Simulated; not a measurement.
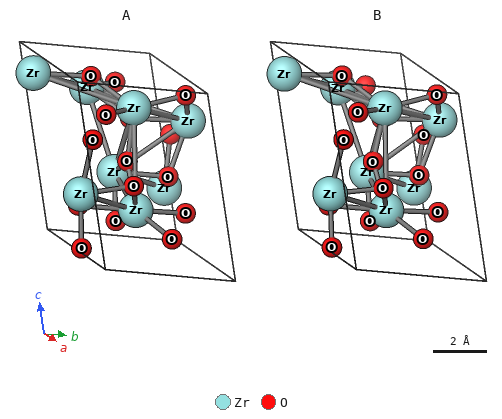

Two geometries of a defect cell of composition Zr8O15 (cell charge +2), drawn at one scale. One is the start of a relaxation, the other its converged end. The picture is a ball-and-stick view of the cell of the calculation (origin shifted), seen slightly off an axis.

All numbers below come from DFT PBEsol, scalar-relativistic, plane waves, PAW. Settings: plane-wave cutoff 420 eV; k-point mesh 2 × 2 × 2; occupations gaussian; smearing width 0.02 eV; mesh shifted by (0.5, 0.5, 0.5); collinear spin; atoms relaxed in a fixed cell; force threshold 0.03 eV/Å; at most 40 steps.

**Which of the two is the end point?**

Structure B is the relaxed one. Over 5 accepted moves (6 points after the start) the energy falls by 0.378 eV per cell of the calculation. The largest force component goes from 1.6 to 0.02 eV/Å. The line search rejected the trial step at point 3 of the run, counted from 0. The largest move is that of an O atom, 0.20 Å roughly along [−3 −3 −1]. By element the largest moves are O 0.20 Å, Zr 0.08 Å. The cell stays as it was. Among the contacts that change: O–Zr 2.239 → 2.371 Å, Zr–Zr 3.580 → 3.707 Å, Zr–Zr 3.880 → 3.757 Å, Zr–Zr 4.070 → 4.169 Å. Among the angles between lasting bonds that change: Zr–O–Zr 113.8° → 124.6°, Zr–O–Zr 125.7° → 118.2°, Zr–O–Zr 110.6° → 116.5°. The program noted that the starting moments weren't kept. Cost: 22 s on 8 threads of INTEL(R) XEON(R) PLATINUM 8581C CPU @ 2.30GHz (Emerald Rapids), on a shared host, peak memory 1.5 GiB.

Limits of the set-up: the periodic images lie only 6.7 Å apart, so the values are limited by the cell's size; the cell is charged, on a uniform background, and energies carry no finite-size correction.
